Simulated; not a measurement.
System: rutile-type ZrO₂, space group P4_2/mnm, 6 atoms in the cell.

Space group P4_2/mnm (No. 136). a = 4.868 Å, b = 4.868 Å, c = 3.259 Å, α = 90.00°, β = 90.00°, γ = 90.00°
```json
{"atom": "Zr", "site": "2a", "symmetry": "m.mm", "x": "0.5000", "y": "0.5000", "z": "0.5000"}
{"atom": "O", "site": "4g", "symmetry": "m.2m", "x": "0.3056", "y": "0.6944", "z": "0.0000"}
```

Method: PBEsol, Zr d U = 6 eV, built-in PAW, no spin polarisation, no spin-orbit coupling, 5×5×6 k mesh in the self-consistent step, 420 eV cutoff.

What will the density of states look like?

There is a gap; over the k points computed it is 4.46 eV. Within the window shown, the tallest peak of the filled states lies 3.5 eV under the valence-band top, at about 14 states per eV and cell.

The density of states comes from the program's own step for it, whose mesh and broadening can differ from those of the self-consistent step. Odd divisions of the mesh miss points on the zone boundary, where band edges often lie, so the gap on the mesh can be too wide. The PAW data sets were made with another functional. The cell is at 4 GPa in this functional. The usual form of ZrO2 is monoclinic.

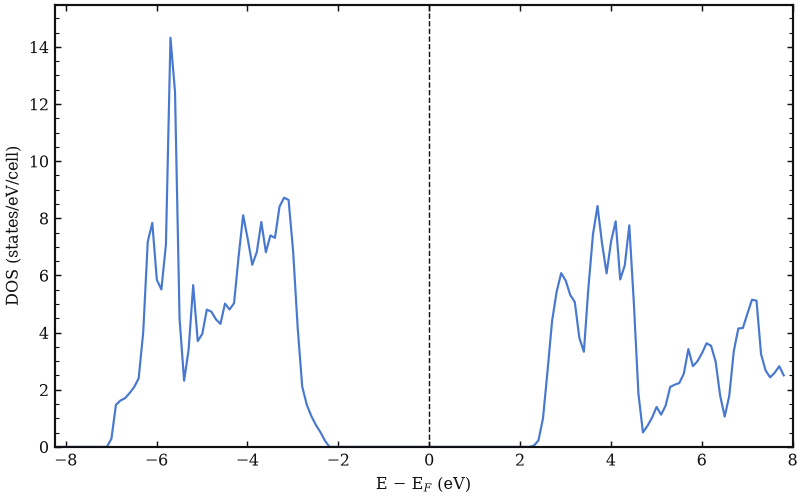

Density of states. Energies are counted from the Fermi level.

Time and hardware: the run behind this (6 atoms in its input) needed 5.6 s (wall time) on 2 threads of Arm Neoverse V2. Command: `dft run input.yaml --threads 2 --pin off --max-ram 5632MiB --backend cpu --events-out ev --progress --plain --runs-dir out`. The host was shared with other jobs. The program was a development build.
